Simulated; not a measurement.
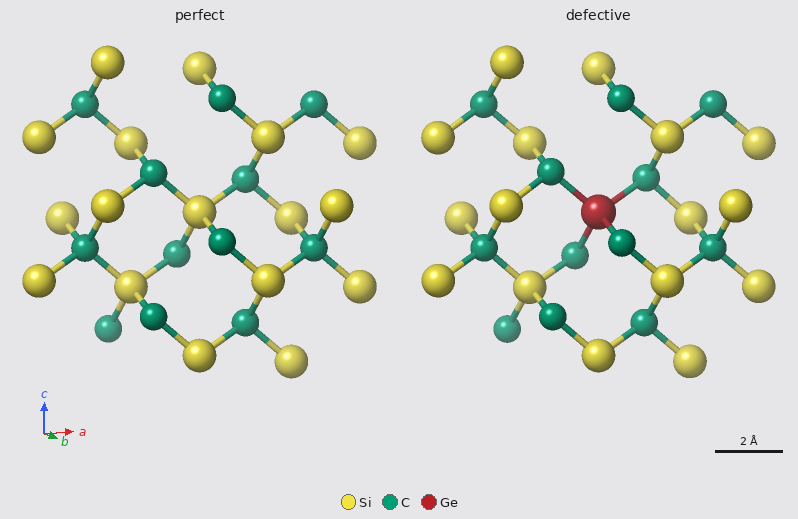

Left: perfect SiC. Right: the same region with one point defect, after relaxing the atoms in a supercell of 32 sites. The picture is a ball-and-stick view of the atoms within 5.4 Å of one point, in a slice 3.4 Å thick across the line of sight, seen from a free direction.

These are results of DFT PBE, scalar-relativistic, plane waves, PAW, not measurements. Settings: plane-wave cutoff 420 eV; k-point mesh 2 × 2 × 2; occupations gaussian; smearing width 0.01 eV; mesh shifted by (0.5, 0.5, 0.5); no spin polarisation. The cell is small and the k-mesh coarse, so the numbers are rough. The axes drawn are those of the host's conventional cell.

Q: Which defect is it?

A: A silicon atom is replaced by germanium.

The charge state of the cell is 0.

Q: What does the relaxation do around it?

A: In the host the Si atom has 4 C at 1.90 Å; the Ge atom ends with 4 C at 1.97 Å. Of the host's atoms, a carbon atom moves furthest from its site, by 0.07 Å. Relaxing the atoms from the host's sites lowers the energy by 0.23 eV. At a tolerance of 0.02 Å the relaxed supercell has space group I-43m.

Wall times with 32 atoms in the input, where recorded: PBE single point, 2.5 s; PBE relaxation, 20 s. They ran on 4 threads of Arm Neoverse V1. This isn't a like-for-like benchmark. The machines were shared, so the times are rough. The program was a development build.
